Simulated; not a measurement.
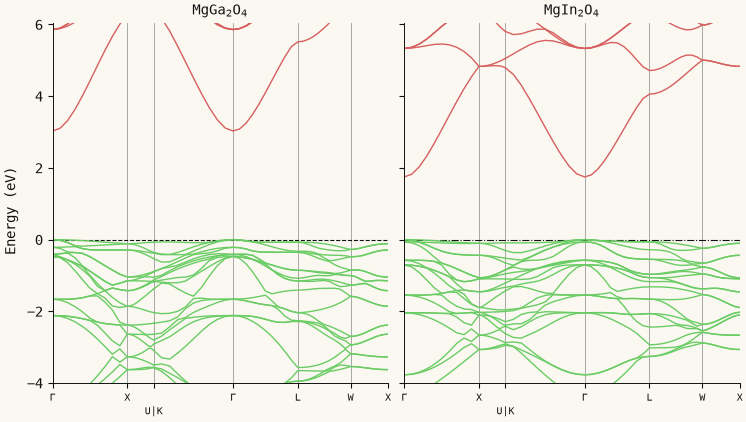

Band structures of two compounds with space group Fd-3m and 14 atoms in the cell that differ in one element, each in its own cell. Zero is the valence-band top, or the Fermi level for a metal. Level of theory: DFT PBEsol, scalar-relativistic, plane waves, PAW, no spin polarisation.

### What does putting In in place of Ga do to the gap?

Gaps along the path: MgGa$_{2}$O$_{4}$ 3.03 eV (direct), at 10.8 Å³ per atom; MgIn$_{2}$O$_{4}$ 1.75 eV (direct), at 13.2 Å³ per atom. Going from Ga to the heavier In narrows the gap by 1.28 eV.

Cost: of two timed runs behind this (PBEsol single point), the shorter needed 32 s of wall time and the longer 44 s, on 4 threads of AMD EPYC (Zen 3) or Intel Xeon at 2.5 GHz (Skylake/Cascade Lake). Shared hosts; development build.
